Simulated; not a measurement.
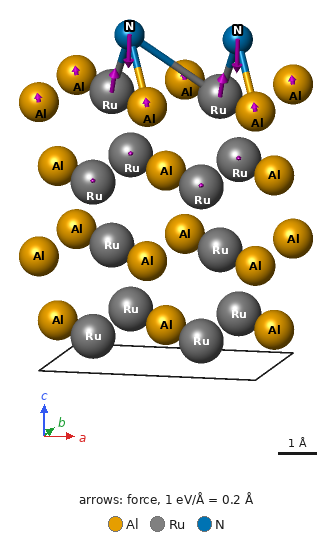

Starting geometry of a slab of composition Al₄Ru₄N (cut from the Pm-3m phase) with the computed forces as purple arrows. Style: ball-and-stick. Shown: the 2 × 1 repeat of the cell, outlined in the plane, without the vacuum, slightly off an axis.

Case: N put at a bridge Al-Ru site. The slab is the (1 1 0) face of AlRu with N on it. 4 atoms are held fixed.

These are results of DFT PBEsol, scalar-relativistic, plane waves, PAW, not measurements. Set-up: plane-wave cutoff 420 eV; k-point mesh 10 × 7 × 1; occupations gaussian; smearing width 0.1 eV; no spin polarisation; dipole correction; atoms relaxed in a fixed cell; force threshold 0.03 eV/Å; at most 70 steps.

### Is this structure relaxed? If not, where do the atoms go?

It isn't relaxed: the largest force vector, on the N atom, is 4.89 eV/Å. The final displacements follow the starting forces only in part (cosine between the two patterns 0.39). The energy falls by 2.105 eV per cell of the calculation in 12 accepted moves (13 points after the start). The largest force component goes from 4.8 to 0.017 eV/Å. 1 step only repeated the SCF at the same geometry. The N atom moves most: 1.04 Å at 60° to the normal (−c side). Largest moves by element: N 1.04 Å, Al 0.50 Å, Ru 0.27 Å. The cell doesn't change. Near-neighbour distances that change, for instance: Al–N 3.020 → 1.922 Å, N–Ru 3.030 → 3.497 Å, N–Ru 2.180 → 1.835 Å, Ru–Ru 2.964 → 2.683 Å. New bonds form, among them: Al–N (3.02 → 1.92 Å). Bond angles that change, for instance: Al–N–Ru 72.8° → 90.5°.

Limits of the set-up: the cell has an odd number of electrons but was run without spin polarisation; the periodic images lie only 3.0 Å apart, so the values are limited by the cell's size.

Timing: the PBEsol relaxation behind this (9 atoms in its input) took 7.2 min (wall time) on 2 threads of Intel Xeon Platinum 8259CL (Skylake/Cascade Lake), with a peak memory of 0.87 GiB. Command: `dft run input.yaml --threads 2 --pin off --max-ram 5120MiB --backend cpu --events-out ev --progress --plain --runs-dir out`. The host was shared, and the program was a development build.
